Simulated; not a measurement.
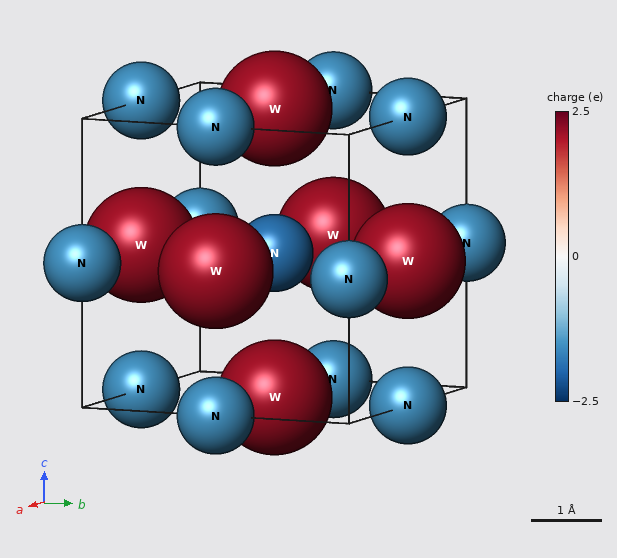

An orthographic spheres-only view of the structure, slightly off an axis. The edges of the simulation cell are marked. The atoms of this W3N4 cell are coloured by their Bader charge.

Method used: DFT, PAW plane waves, r2SCAN+U. It ran with wavefunction cutoff 500 eV, k-points on an 8×8×8 grid, Fermi-Dirac smearing of 0.11 eV, U_eff = 2.56 eV on W d, no spin polarisation.

Who donates electrons here and who accepts them?

Most positive: W; most negative: N. Charges: about W +2.1 e; N -1.8 to -1.5 e.

It goes back to a structure as deposited in the Crystallography Open Database, scaled to 103.3 % of the listed volume. A relaxation with the program, DFT, PAW plane waves, r2SCAN+U gave the geometry drawn.

Run time: the run behind this (7 atoms in its input) took 76 s of wall time on 2 threads of Arm Neoverse V1, with a peak memory of 0.63 GiB. The host was shared, and the program was a development build.
